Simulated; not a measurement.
**A series of single points on Al3GaN4**

System: Al3GaN4 (Cmm2, 8 atoms in the cell).
Method: DFT PBEsol, scalar-relativistic, plane waves, PAW, no spin polarisation.

The 7 runs differ only in the geometry, by a strain of the cell at fixed fractional positions. Against run 4, the strain is εxx = −0.01 η, εxz = η and εzz = −0.01 η. The structure derives from a Materials Project entry.

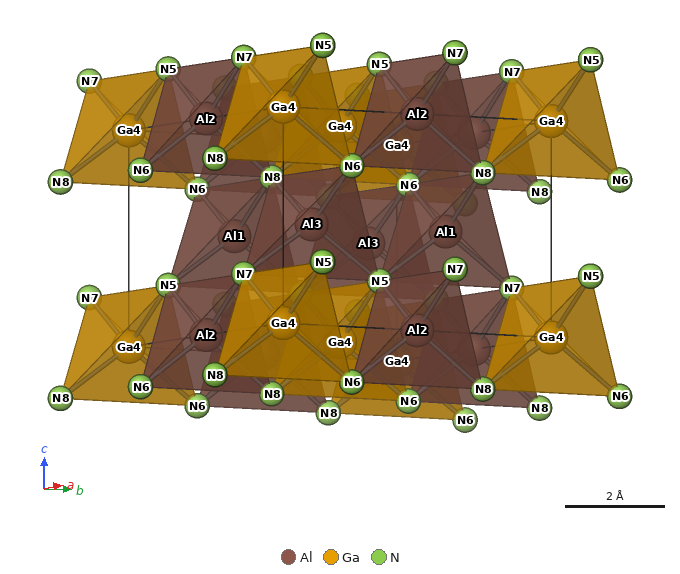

Figure 1. The structure of run 4 (polyhedral view of the cell 2 times as large as that of the calculation, set on its symmetry axes, seen at an oblique angle; polyhedra are completed across the faces of the cell; atoms are numbered from 1 in the order of the input). An atom can appear more than once, as a periodic image.

**Input of run 4**
```yaml
crystal:
  lattice:
    - [4.406994839, 0.0, 0.0550874355]
    - [0.0, 4.406994839, 0.0]
    - [0.0550874355, 0.0, 4.406994839]
  atoms:
    - { symbol: Al, position: [0.5, 0.5, 0.0] }
    - { symbol: Al, position: [0.5, 0.0, 0.5] }
    - { symbol: Al, position: [0.0, 0.5, 0.5] }
    - { symbol: Ga, position: [0.0, 0.0, 0.0] }
    - { symbol: "N", position: [0.7447077168, 0.7447077168, 0.2552922832] }
    - { symbol: "N", position: [0.7447077168, 0.2552922832, 0.7447077168] }
    - { symbol: "N", position: [0.2552922832, 0.7447077168, 0.7447077168] }
    - { symbol: "N", position: [0.2552922832, 0.2552922832, 0.2552922832] }
basis:
  ecutwfc: 420
kpoints:
  mp_grid: { grid: [6, 6, 6] }
hamiltonian:
  xc: pbesol
scf:
  occupations: { method: gaussian, width: 0.05 }
output:
  forces: true
  stress: true
  eigenvalues: true
```

Command:
```bash
dft run input.yaml --threads 2 --pin off --max-ram 5120MiB --backend cpu --events-out ev --progress --plain --runs-dir out
```

Lattice vectors (Å) and fractional positions of run 4:
```
   4.406995    0.000000    0.055087
   0.000000    4.406995    0.000000
   0.055087    0.000000    4.406995
Al  0.500000  0.500000 -0.000000
Al  0.500000  0.000000  0.500000
Al -0.000000  0.500000  0.500000
Ga  0.000000  0.000000  0.000000
N   0.744708  0.744708  0.255292
N   0.744708  0.255292  0.744708
N   0.255292  0.744708  0.744708
N   0.255292  0.255292  0.255292
```

Run 6 differs from it as follows:
```diff
-    - [4.406994839, 0.0, 0.0550874355]
+    - [4.406994839, 0.0, 0.1377185887]
-    - [0.0550874355, 0.0, 4.406994839]
+    - [0.1377185887, 0.0, 4.406994839]
```

**Results, with one run withheld**

```csv
run,strain parameter η (%),"free energy per atom, from the lowest run given (meV)",pressure (GPa),gap on the mesh (eV)
1,−6.2510,70.64,2.56,2.79
2,−3.7506,16.70,0.66,3.12
3,−0.6251,0.00,0.07,3.28
4,0.0000,3.33,0.18,3.24
5,0.6251,8.89,0.38,3.18
6,1.8753,?,?,?
7,3.1255,53.69,1.96,2.88
```

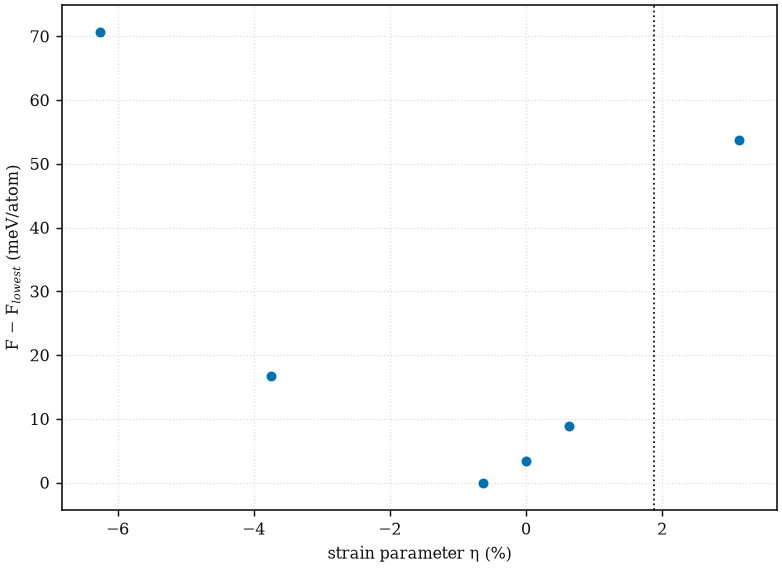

Figure 2. Free energy per atom of the runs given; the dotted line marks run 6.

Estimate the energy of run 6 from the others.

A cubic polynomial in the coordinate, fitted to the 6 runs given, misses them by at most 0.05 meV per atom. With x = η + 1.1460, it reads F = −1.1481 + 0.6205 x + 2.8672 x² − 0.0017166 x³ (meV per atom). At run 6 it gives 26.85 meV per atom, and the run itself gives 26.76. The fit has its minimum at η = −1.2542 %. The gap on the mesh lies between 2.79 eV (run 1) and 3.28 eV (run 3); run 6 has 3.05 eV. These are gaps of this functional on this mesh, which can miss the band edges; they aren't the measured gap.

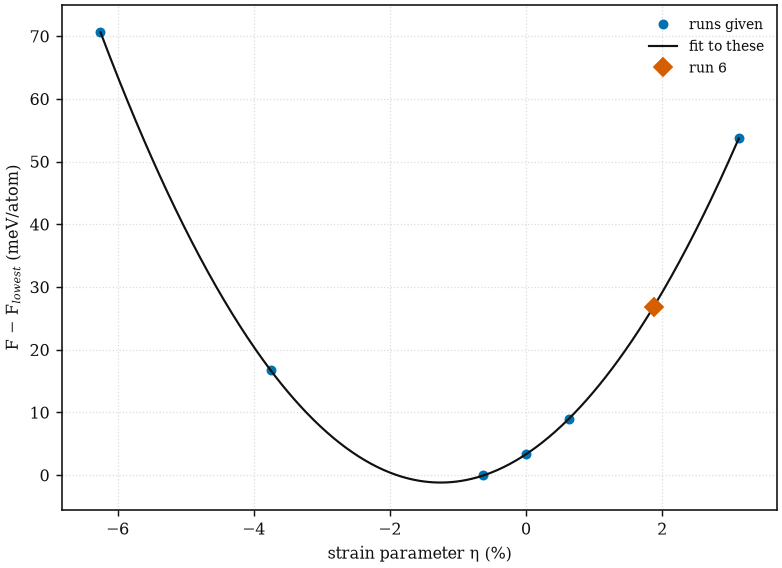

Figure 3. The fit and the withheld run.

**Output, shortened to warnings, some set-up lines, iterations and results (run 6)**
```
Basis set: ecut = 420 eV, 1683 PW (Γ), exchange–correlation on 60×60×60 points (8 copies of the dense FFT grid, shifted against one another)
Symmetry: 4 space group operations
k-points: 52 of 216 (time reversal used)
Initial density: superposition of atomic densities (neutral atoms: chi_scale 0, normalization atom), corrected by the library's trained network
[...]
SCF iter   1: F=—  HF=-6840.378078 eV  |F-HF|=—  |Δ(HF+E_count)|=         —  Δρ=1.06e-2  dr2=9.91e-2  ethr=1.77e-3  ⟨swp⟩=7.2  Hψ=7602  notcnv=0  defer=2
SCF iter   2: F=—  HF=-6840.349766 eV  |F-HF|=—  |Δ(HF+E_count)|=   2.83e-2  Δρ=1.67e-3  dr2=2.02e-3  ethr=2.36e-4  ⟨swp⟩=2.3  Hψ=2755  notcnv=0  defer=188
SCF iter   3: F=—  HF=-6840.349499 eV  |F-HF|=—  |Δ(HF+E_count)|=   2.66e-4  Δρ=8.56e-4  dr2=5.05e-4  ethr=4.80e-6  ⟨swp⟩=1.7  Hψ=1643  notcnv=0  defer=138
SCF iter   4: F=—  HF=-6840.349450 eV  |F-HF|=—  |Δ(HF+E_count)|=   4.96e-5  Δρ=1.42e-4  dr2=1.66e-5  ethr=1.20e-6  ⟨swp⟩=2.8  Hψ=2575  notcnv=0  defer=138
SCF iter   5: F=—  HF=-6840.349293 eV  |F-HF|=—  |Δ(HF+E_count)|=   1.57e-4  Δρ=8.30e-5  dr2=3.48e-6  ethr=3.96e-8  ⟨swp⟩=2.0  Hψ=2400  notcnv=0  defer=138
SCF iter   6: F=—  HF=-6840.349294 eV  |F-HF|=—  |Δ(HF+E_count)|=   1.09e-6  Δρ=1.31e-5  dr2=1.24e-7  ethr=8.28e-9  ⟨swp⟩=3.0  Hψ=2751  notcnv=0  defer=138
SCF iter   7: F=-6840.349294 eV  HF=-6840.349294 eV  |F-HF|=2.46e-9  |Δ(HF+E_count)|=   2.47e-8  Δρ=2.47e-6  dr2=4.98e-9  ethr=2.38e-10  ⟨swp⟩=9.1  Hψ=5666  notcnv=0
SCF 1 converged in 7 iterations: F = -6840.349294 eV  dr2 = 4.98e-9
SCF converged after 7 iterations
Free energy (F): -6840.349294 eV
Harris-Foulkes:  -6840.349294 eV  (|F-HF|=2.46e-9)
Internal energy: -6840.349294 eV  (E = F + TS)
E sigma→0 (E₀):  -6840.349294 eV
Fermi energy:    9.202309 eV
--- Per-component energies (eV) ---
  E_band       = 21.897672
  E_kinetic    = 722.832289
  E_local      = -3070.455538  (includes V_loc(G=0)·N_el)
  E_nonlocal   = 642.726176
  E_hartree    = 1344.901482
  E_xc         = -429.669429
  E_vxc        = -456.119680  (∫ρ·V_xc dr)
  E_paw        = -3809.179069  (= ΣΔE_a)
  E_vpaw       = -506.888364  (= ΣTr[D̂ρ^β])
  E_aug_tail   = 0.000280  (compensation charges beyond the density's cutoff)
  E_ewald      = -2242.538276
  E_core_change = 1.032790  (= ΣΔE_core)
  E_smearing   = -0.000000  (= −TS)
  E_closure    = -0.000000  (closes the sum)
  Σ components = -6840.349294   (vs F -6840.349294, Δ=0.00e0)
--- Forces (eV/Å), atoms counted from 1 ---
  atom   1  Al    -0.00000000     0.52901585     0.00000000
  atom   2  Al    -0.00000000     0.59860307     0.00000000
  atom   3  Al    -0.00000000     0.52901585     0.00000000
  atom   4  Ga    -0.00000000     0.57941107     0.00000000
  atom   5  N      0.02657383    -0.55847724    -0.02657383
  atom   6  N     -0.03708460    -0.55956062    -0.03708460
  atom   7  N     -0.02657383    -0.55847724     0.02657383
  atom   8  N      0.03708460    -0.55956062     0.03708460
  max |Σ_I F_I| component: 2.99e-5 eV/Å
--- Stress (GPa, compression-positive) ---
        1.178699      -0.000000     -13.364432
       -0.000000       0.678715      -0.000000
      -13.364432      -0.000000       1.178699
  P = ⅓ Tr σ = 1.0120 GPa (10.120 kbar)
```

Timing: 7 timed runs behind this (PBEsol single point; inputs of 8 atoms) needed 8.2 to 9.1 s of wall time each (median 8.3 s), on 2 threads of Intel Xeon Platinum 8375C (Ice Lake). The hosts were shared with other jobs. The program was a development build.
